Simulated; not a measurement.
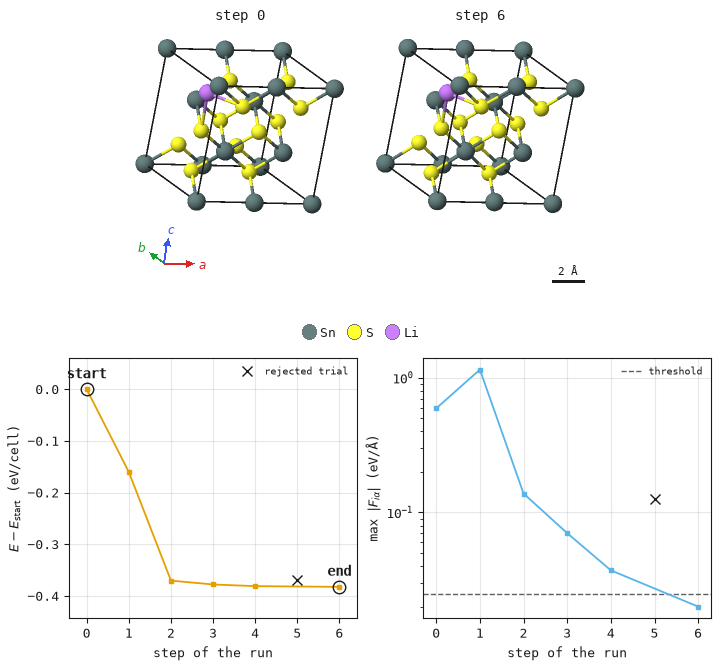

First and last geometry of a relaxation of a defect cell of composition LiSn₆S₁₂ (coarse preliminary run), with the history of the run. The picture is a ball-and-stick view of the cell of the calculation, seen slightly off an axis.

Case: Li interstitial, charge +0, atoms relaxed at the host's cell.

Computed with DFT PBE, scalar-relativistic, plane waves, PAW. Settings: plane-wave cutoff 420 eV; k-point mesh 1 × 1 × 1; occupations gaussian; smearing width 0.01 eV; collinear spin; atoms relaxed in a fixed cell; force threshold 0.025 eV/Å; at most 45 steps.

Question: Did the run converge, and what did it change?

Answer: It converged. The largest moves, 0.16 Å, are those of S atoms. Largest moves by element: S 0.16 Å, Sn 0.15 Å. Li stays in place. The cell doesn't change. Among the contacts that change: S–Sn 2.599 → 2.716 Å, Li–S 2.884 → 2.793 Å, S–Sn 2.599 → 2.520 Å, S–Sn 2.599 → 2.676 Å. Among the angles between lasting bonds that change: Sn–S–Li 76.8° → 83.7°, S–Sn–S 180.0° → 173.2°, S–Sn–S 90.9° → 96.9°. The energy falls by 0.382 eV per cell of the calculation in 5 accepted moves (6 points after the start). The largest force component goes from 0.59 to 0.02 eV/Å. The line search rejected the trial step at point 5 of the run, counted from 0.

Limits of the set-up: the periodic images lie only 7.4 Å apart, so the values are limited by the cell's size.

Cost: a run of the PBE relaxation behind this (19 atoms in its input) took 8.8 s of wall time on 4 threads of Intel Xeon 6975P-C (Granite Rapids), with a peak memory of 0.76 GiB. Command: `dft run input.yaml --threads 4 --pin off --max-ram 10240MiB --backend cpu --events-out ev --progress --plain --runs-dir out`. The machine was shared, and the program was a development build.
